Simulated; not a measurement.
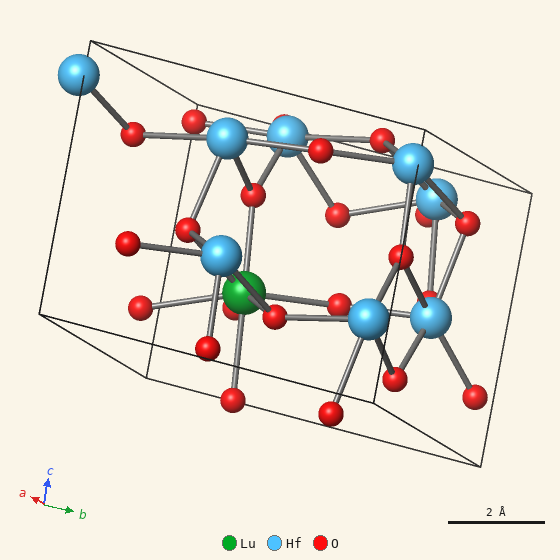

The crystal in a ball-and-stick representation, seen from a general direction. Thin lines show the supercell, with boundary atoms drawn in all their periodic places. The host is HfO$_{2}$, in a cell of 24 sites, and the cell is neutral.

Describe the defect.

Answer. Lutetium on a hafnium site (a substitutional impurity). It is bonded to seven O at about 2.1 to 2.3 Å. Some metal-metal contacts may not be counted.

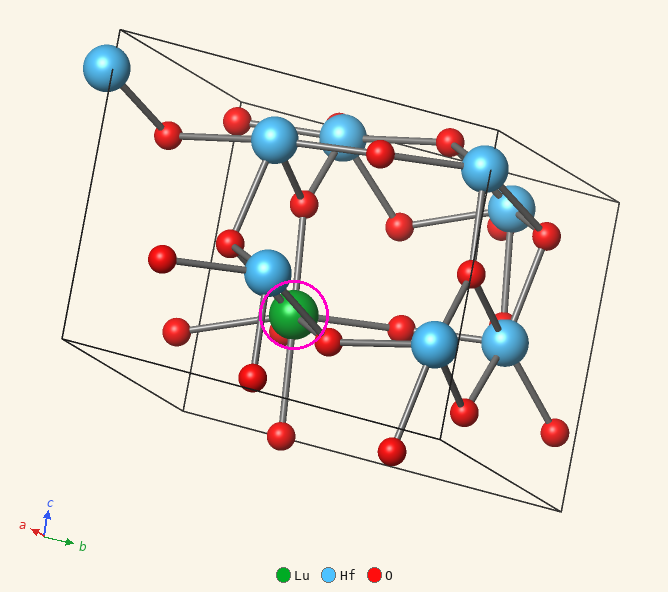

The same cell with a ring at the defect's site.

The atoms were relaxed in the host's cell with the program, DFT PBEsol, scalar-relativistic, plane waves, PAW.

Timing: the PBEsol relaxation behind this (24 atoms in its input) needed 1.7 min (wall time) on 8 threads of Arm Neoverse V2, with a peak memory of 2.1 GiB. The machine was shared with other jobs. The program was a development build.
